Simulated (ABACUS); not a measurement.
Run report: La, geometry relaxation (part 2 of 2)

La (Im-3m, 1 atom in the cell); Kohn-Sham DFT of a periodic cell, PBE, PseudoDojo NC SR 0.4.1 PBE standard, no spin polarisation (ABACUS 3.10.1); cutoff 1510.23 eV, 7×7×7 k-mesh, fermi-dirac of 0.05 eV. The structure derives from a Materials Project entry.

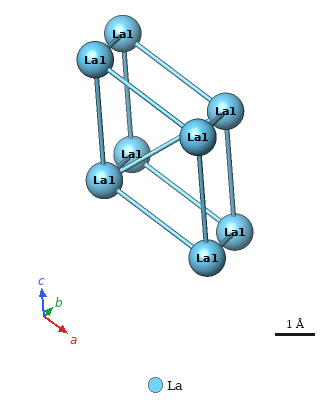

*The geometry at step 1 of the log (ball-and-stick view of the cell of the calculation, seen slightly off an axis; atoms are numbered from 1 in the order of the input).*

Log, continued:
```
----------------------------------------------------------
     Energy           Rydberg                 eV
----------------------------------------------------------
 E_KohnSham     -70.2047297038       -955.1843505218
 E_KS(sigma->0) -70.2036545224       -955.1697219276
 E_Harris       -70.2047582039       -955.1847382857
 E_band         -3.5503517044        -48.3050130832
 E_one_elec     -6.1155183348        -83.2058955762
 E_Hartree      7.4794192880         101.7627200473
 E_xc           -16.7076613918       -227.3193951829
 E_Ewald        -54.8588189023       -746.3925226216
 E_entropy(-TS) -0.0021503629        -0.0292571884
 E_descf        0.0000000000         0.0000000000
 E_exx          0.0000000000         0.0000000000
 E_Fermi        0.7956525648         10.8254085098
----------------------------------------------------------

 charge density convergence is achieved
 final etot is -955.18435052 eV
 EFERMI = 10.82540851 eV

 STATE ENERGY(eV) AND OCCUPATIONS    NSPIN == 1
[... levels at 5 further k points ...]

------------------------------------------------------------------------------------------
 TOTAL-FORCE (eV/Angstrom)
------------------------------------------------------------------------------------------
                       La1         0.0000000000         0.0000000000         0.0000000000
------------------------------------------------------------------------------------------

----------------------------------------------------------------
 TOTAL-STRESS (KBAR)
----------------------------------------------------------------
        -2.9230064502        -0.0000000000        -0.0000000000
        -0.0000000000        -2.9230064502         0.0000000000
         0.0000000000         0.0000000000        -2.9230064502
----------------------------------------------------------------
 TOTAL-PRESSURE: -2.923006 KBAR

 Largest gradient in force is 0.000000 eV/A.
 Threshold is 0.020000 eV/A.

 Largest gradient in stress is 2.923006 kbar.
 Threshold is 1.000000 kbar.

 Relaxation is not converged yet!
DIRECT COORDINATES
    atom                   x                   y                   z     mag                  vx                  vy                  vz
taud_La1            0.0000000000        0.0000000000        0.0000000000  0.0000        0.0000000000        0.0000000000        0.0000000000

                          Volume (Bohr^3) = 255.890580
                             Volume (A^3) = 37.919026

 Lattice vectors: (Cartesian coordinate: in unit of a_0)
            -2.116407           +2.116407           +2.116407
            +2.116407           -2.116407           +2.116407
            +2.116407           +2.116407           -2.116407
 Reciprocal vectors: (Cartesian coordinate: in unit of 2 pi/a_0)
            +0.000000           +0.236249           +0.236249
            +0.236249           +0.000000           +0.236249
            +0.236249           +0.236249           +0.000000

 -------------------------------------------
 STEP OF RELAXATION : 2
 -------------------------------------------

[... set-up of the moved cell ...]

 PW ALGORITHM --------------- ION=   2  ELEC=   1--------------------------------
 Notice: Threshold on eigenvalues was too large.
 hsover_error=0.110000 > DRHO=0.000003
 Origin diag ethr = 0.010000
 New diag ethr = 0.000000

 Density error is 0.000001432297
                          Error Threshold = 0.000000028934
----------------------------------------------------------
     Energy           Rydberg                 eV
----------------------------------------------------------
 E_KohnSham     -70.2047570049       -955.1847219716
 E_Harris       -70.2068728791       -955.2135099178
 E_Fermi        0.8052559379         10.9560691033
----------------------------------------------------------

 PW ALGORITHM --------------- ION=   2  ELEC=   2--------------------------------

 Density error is 0.000000120485
                          Error Threshold = 0.000000013021
----------------------------------------------------------
     Energy           Rydberg                 eV
----------------------------------------------------------
 E_KohnSham     -70.2047572018       -955.1847246509
 E_Harris       -70.2044296513       -955.1802680983
 E_Fermi        0.8051837895         10.9550874748
----------------------------------------------------------

 PW ALGORITHM --------------- ION=   2  ELEC=   3--------------------------------

 Density error is 0.000000009180
                          Error Threshold = 0.000000001095
----------------------------------------------------------
     Energy           Rydberg                 eV
----------------------------------------------------------
 E_KohnSham     -70.2047572529       -955.1847253469
 E_KS(sigma->0) -70.2036992332       -955.1703302502
 E_Harris       -70.2046301157       -955.1829955559
 E_band         -3.4333196345        -46.7127100848
 E_one_elec     -5.8436555833        -79.5070130823
 E_Hartree      7.4067363301         100.7738176734
 E_xc           -16.7144715479       -227.4120521105
 E_Ewald        -55.0512504124       -749.0106876341
 E_entropy(-TS) -0.0021160394        -0.0287901934
 E_descf        0.0000000000         0.0000000000
 E_exx          0.0000000000         0.0000000000
 E_Fermi        0.8051885851         10.9551527220
----------------------------------------------------------

 charge density convergence is achieved
 final etot is -955.18472534687 eV
 EFERMI = 10.95515272199 eV

 STATE ENERGY(eV) AND OCCUPATIONS    NSPIN == 1
 1/5 kpoint (Cartesian) = 0.00000 0.00000 0.00000 (5089 pws)
       1     -21.996617       0.005831
       2      -4.983429       0.005831
       3      -4.983429       0.005831
       4      -4.983429       0.005831
       5       7.715560       0.005831
       6      12.409899       0.000000
       7      12.409899       0.000000
       8      12.409899       0.000000
       9      14.619971       0.000000
      10      14.619971       0.000000

 2/5 kpoint (Cartesian) = 0.03375 -0.03375 0.00000 (5113 pws)
       1     -21.961363       0.069971
       2      -5.254244       0.069971
       3      -5.063513       0.069971
       4      -4.986676       0.069971
       5       8.303868       0.069971
       6      11.782006       0.000000
       7      11.796274       0.000000
       8      12.536150       0.000000
       9      12.706064       0.000000
      10      12.725803       0.000000

 3/5 kpoint (Cartesian) = 0.06750 -0.06750 0.00000 (5115 pws)
       1     -21.880732       0.069971
       2      -5.812294       0.069971
       3      -5.236894       0.069971
       4      -4.994265       0.069971
       5       9.233400       0.069971
       6      11.187737       0.000662
       7      11.612571       0.000000
       8      12.327690       0.000000
       9      12.633108       0.000000
      10      12.746591       0.000000

 4/5 kpoint (Cartesian) = 0.10125 -0.10125 0.00000 (5105 pws)
       1     -21.814590       0.069971
       2      -6.220744       0.069971
       3      -5.369932       0.069971
       4      -5.000639       0.069971
       5       9.198350       0.069971
       6      10.817072       0.065812
       7      12.348717       0.000000
       8      12.362263       0.000000
       9      12.669377       0.000000
      10      12.878022       0.000000

 5/5 kpoint (Cartesian) = 0.03375 0.03375 -0.06750 (5122 pws)
       1     -21.903331       0.139942
       2      -5.635571       0.139942
       3      -5.166866       0.139942
       4      -5.048294       0.139942
       5       9.195821       0.139942
       6      11.261698       0.000304
       7      11.433147       0.000010
       8      12.349280       0.000000
       9      12.635324       0.000000
      10      12.755809       0.000000

------------------------------------------------------------------------------------------
 TOTAL-FORCE (eV/Angstrom)
------------------------------------------------------------------------------------------
                       La1         0.0000000000         0.0000000000         0.0000000000
------------------------------------------------------------------------------------------

----------------------------------------------------------------
 TOTAL-STRESS (KBAR)
----------------------------------------------------------------
        -0.0372983871        -0.0000000000        -0.0000000000
        -0.0000000000        -0.0372983871         0.0000000000
         0.0000000000         0.0000000000        -0.0372983871
----------------------------------------------------------------
 TOTAL-PRESSURE: -0.037298 KBAR

 Largest gradient in force is 0.000000 eV/A.
 Threshold is 0.020000 eV/A.

 Largest gradient in stress is 0.037298 kbar.
 Threshold is 1.000000 kbar.

 Relaxation is converged!

 --------------------------------------------
 !FINAL_ETOT_IS -955.1847253468712324 eV
 --------------------------------------------
```

Standard output:
```
ABACUS v3.10.1

               Atomic-orbital Based Ab-initio Computation at UStc

%%%%%%%%%%%%%%%%%%%%%%%%%%%%%%%%%%%%%%%%%%%%%%%%%%%%%%%%%%%%%%%%%%%%%%%%%%%%%%%%%%%%%%%%%%%%%%%%%%%%%%%%%
 Warning: the number of valence electrons in pseudopotential > 3 for La: [Xe] 5d1 6s2
 Pseudopotentials with additional electrons can yield (more) accurate outcomes, but may be less efficient.
 If you're confident that your chosen pseudopotential is appropriate, you can safely ignore this warning.
%%%%%%%%%%%%%%%%%%%%%%%%%%%%%%%%%%%%%%%%%%%%%%%%%%%%%%%%%%%%%%%%%%%%%%%%%%%%%%%%%%%%%%%%%%%%%%%%%%%%%%%%%

 UNIFORM GRID DIM        : 48 * 48 * 48
 UNIFORM GRID DIM(BIG)   : 48 * 48 * 48
 ---------------------------------------------------------
 Cell relaxation calculations
 ---------------------------------------------------------
 SPIN    KPOINTS         PROCESSORS  THREADS
 1       20              4           4
 ---------------------------------------------------------
 Use plane wave basis
 ---------------------------------------------------------
 ELEMENT NATOM       XC
 La      1
 ---------------------------------------------------------
 Initial plane wave basis and FFT box
 ---------------------------------------------------------
 -------------------------------------------
 STEP OF RELAXATION : 1
 -------------------------------------------
 START CHARGE      : atomic
 ITER       ETOT/eV          EDIFF/eV         DRHO
 DA1     -9.55180349e+02   0.00000000e+00   1.1075e-03
 DA2     -9.55183787e+02  -3.43766408e-03   3.6556e-05
 DA3     -9.55184330e+02  -5.42973604e-04   8.5615e-06
 DA4     -9.55184346e+02  -1.62804987e-05   1.7741e-06
 DA5     -9.55184350e+02  -3.64433723e-06   5.1091e-08
 DA6     -9.55184351e+02  -6.08898237e-07   1.5952e-10
----------------------------------------------------------------
 TOTAL-STRESS (KBAR)
----------------------------------------------------------------
        -2.9230064502        -0.0000000000        -0.0000000000
        -0.0000000000        -2.9230064502         0.0000000000
         0.0000000000         0.0000000000        -2.9230064502
----------------------------------------------------------------
 TOTAL-PRESSURE: -2.923006 KBAR

 ETOT DIFF (eV)       : 0.000000
 LARGEST GRAD (eV/A)  : 0.000000
 -------------------------------------------
 STEP OF RELAXATION : 2
 -------------------------------------------
 ITER       ETOT/eV          EDIFF/eV         DRHO
 DA1     -9.55184722e+02   0.00000000e+00   1.4323e-06
 DA2     -9.55184725e+02  -2.67929029e-06   1.2048e-07
 DA3     -9.55184725e+02  -6.96012415e-07   9.1803e-09
----------------------------------------------------------------
 TOTAL-STRESS (KBAR)
----------------------------------------------------------------
        -0.0372983871        -0.0000000000        -0.0000000000
        -0.0000000000        -0.0372983871         0.0000000000
         0.0000000000         0.0000000000        -0.0372983871
----------------------------------------------------------------
 TOTAL-PRESSURE: -0.037298 KBAR

 ETOT DIFF (eV)       : -0.000375
 LARGEST GRAD (eV/A)  : 0.000000
```

Trajectory as extended XYZ (Å, eV, eV/Å), 2 frames, from step=0 to step=1:
```
1
Lattice="-2.1238 2.1238 2.1238 2.1238 -2.1238 2.1238 2.1238 2.1238 -2.1238" Properties=species:S:1:pos:R:3:forces:R:3 step=0 energy=-955.18435 pressure_GPa=-0.29
La    0.0000    0.0000    0.0000    0.0000   0.0000   0.0000
1
Lattice="-2.1164 2.1164 2.1164 2.1164 -2.1164 2.1164 2.1164 2.1164 -2.1164" Properties=species:S:1:pos:R:3:forces:R:3 step=1 energy=-955.18473 pressure_GPa=-0.00
La    0.0000    0.0000    0.0000    0.0000   0.0000   0.0000
```

This output came from the following input.

Input file:
```
INPUT_PARAMETERS
suffix              La
calculation         cell-relax
basis_type          pw
pseudo_dir          ./
symmetry            1
dft_functional      pbe
ecutwfc             111
pseudo_rcut         10
nspin               1
nbands              10
ks_solver           dav
smearing_method     fd
smearing_sigma      0.00367493
scf_thr             1e-08
scf_nmax            100
mixing_type         broyden
mixing_beta         0.7
cal_force           1
cal_stress          1
relax_nmax          60
force_thr_ev        0.02
relax_method        cg
out_stru            1
stress_thr          1
kpar                4
```

File STRU:
```
ATOMIC_SPECIES
La 138.9055 La.upf

LATTICE_CONSTANT
1.8897261246

LATTICE_VECTORS
-2.1238310710 2.1238310710 2.1238310710
2.1238310710 -2.1238310710 2.1238310710
2.1238310710 2.1238310710 -2.1238310710

ATOMIC_POSITIONS
Direct

La
0.0
1
0.0000000000 0.0000000000 0.0000000000 1 1 1
```

File KPT:
```
K_POINTS
0
Gamma
7 7 7 0 0 0
```

Launched with:
```bash
OMP_NUM_THREADS=1 mpirun -np 4 abacus > log
```

Summary:

| quantity | value |
| --- | --- |
| outcome | converged |
| space group (tolerance 0.01 Å) | Im-3m (229) |
| electrons treated | 11 |
| free energy | −955.1847 eV |
| Fermi energy | 10.955 eV |
| gap on the k-point mesh | none (metallic) |
| pressure | 0.00 GPa |
| final volume | 37.92 Å³ |
| largest force (length of the vector) at the end | under 0.001 eV/Å |
| final cell | a = 3.666 Å, b = 3.666 Å, c = 3.666 Å, α = 109.47°, β = 109.47°, γ = 109.47° |
| hardware | 4 threads of Intel Xeon @ 2.50GHz (Skylake/Cascade Lake), 16 GiB of memory available, shared host |
